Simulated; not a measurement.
# Run report: CdTe, geometry relaxation

System: CdTe (2 atoms in the cell).
Method: DFT, PBEsol, plane waves, PAW.

The structure derives from an entry of the Crystallography Open Database.

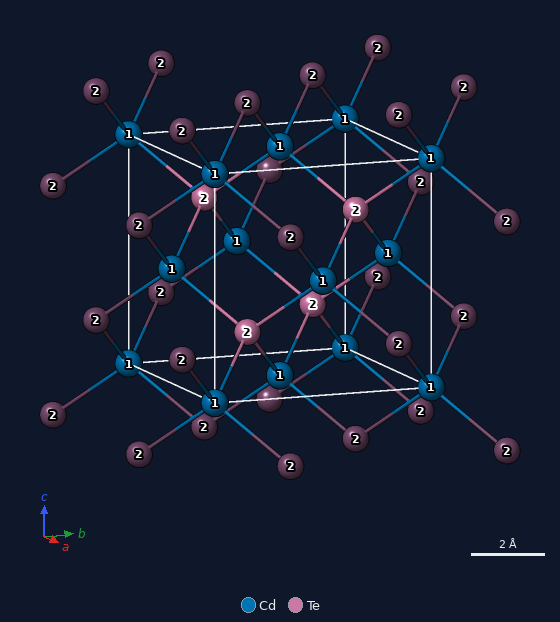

The input geometry (ball-and-stick view of the cell 4 times as large as that of the calculation, set on its symmetry axes, seen slightly off an axis; neighbours outside the cell are drawn fainter; atoms are numbered from 1 in the order of the input). Near neighbours in the crystal (not all of them lie inside the picture): Cd has 4 Te at 2.78 Å; Te has 4 Cd at 2.78 Å.

## Input file
```yaml
crystal:
  lattice:
    - [0.0, 3.205, 3.205]
    - [3.205, 0.0, 3.205]
    - [3.205, 3.205, 0.0]
  atoms:
    - { symbol: Cd, position: [0.0, 0.0, 0.0] }
    - { symbol: Te, position: [0.25, 0.25, 0.25] }
basis:
  ecutwfc: "450 eV"
kpoints:
  mp_grid: { grid: [8, 8, 8], shift: [0.5, 0.5, 0.5] }
hamiltonian:
  xc: pbesol
  pseudopotentials: { kind: paw, source: jth }
scf:
  occupations: { method: gaussian, width: 0.02 }
output:
  forces: true
  eigenvalues: true
  stress: true
relax:
  adjacent_minimum: "off"
  f_tol: 0.005
  max_steps: 80
  cell: { stress_tol: 0.05 }
```

Run as:
```bash
dft run input.yaml --threads 2 --pin off --max-ram 5120MiB --backend cpu --events-out ev --progress --plain --runs-dir out
```

## Output
```
Error: inconsistent input (hamiltonian.pseudopotentials.source, hamiltonian.xc, hamiltonian.pseudopotentials.xc_functional): this build's library has no table of `source: jth` for `kind: paw` and the PBEsol files: it has one for `kind: paw` and the PBE files, or for `kind: paw` and the LDA files. Leave `source` out
```

## What the run reported

- outcome: refused by the program
- space group (tolerance 0.01 Å): F-43m (216)
- hardware: 2 threads of Arm Neoverse V2, 112 GiB of memory available, shared host

## What went wrong

Settings noted for this run: hamiltonian.pseudopotentials set to {"kind": "paw", "source": "jth"}; kpoints.mp_grid.shift set to [0.5, 0.5, 0.5]; basis.ecutwfc set to 450 eV (from 420). The program refused the input: “inconsistent input (hamiltonian.pseudopotentials.source, hamiltonian.xc, hamiltonian.pseudopotentials.xc_functional): this build's library has no table of `source: jth` for `kind: paw` and the PBEsol files: it has one for `kind: paw` and the PBE files, or for `kind: paw` and the LDA files. Leave `source` out”
